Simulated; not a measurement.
System: Ni (space group Im-3m).

Method: all-electron LAPW DFT, collinear spins; energies at scaled volumes of the given cell, shape and fractions fixed, counted from the fit's minimum, third-order Birch-Murnaghan fit. All runs: collinear spin.

k mesh 13×13×13; occupations Fermi–Dirac; smearing width 0.05 eV; potentials all electron LAPW, scalar relativistic.

What does the calculation give for the energy against volume, with one curve for each functional? The cases: r2SCAN; PBEsol.

The fitted equilibrium volumes, smallest first, are PBEsol 10.478, r2SCAN 10.580 Å³/atom. The fitted bulk moduli, smallest first, are r2SCAN 216.7, PBEsol 220.2 GPa.

r2SCAN:
```tsv
volume (Å³/atom)	energy (meV/atom)
9.96	27.48
10.17	11.42
10.39	2.51
10.60	0.01
10.81	3.21
11.02	11.50
11.23	24.27
```

PBEsol:
```tsv
volume (Å³/atom)	energy (meV/atom)
9.96	19.20
10.17	6.43
10.39	0.56
10.60	0.91
10.81	6.80
11.02	17.64
11.23	32.86
```

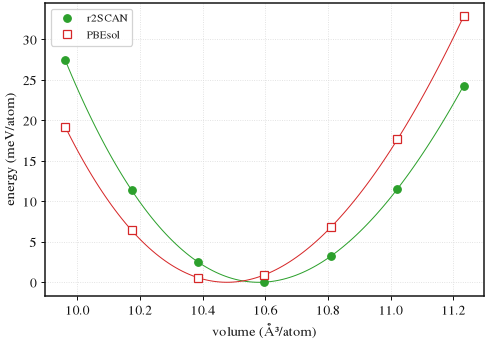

Wall times: PBEsol equation of state, 64 s on 2 threads of Arm Neoverse V1; r2SCAN equation of state, 1.7 min on 2 threads of Arm Neoverse V2. Each time covers all that its run computed. The hosts were shared, so the times are rough. The program was a development build.
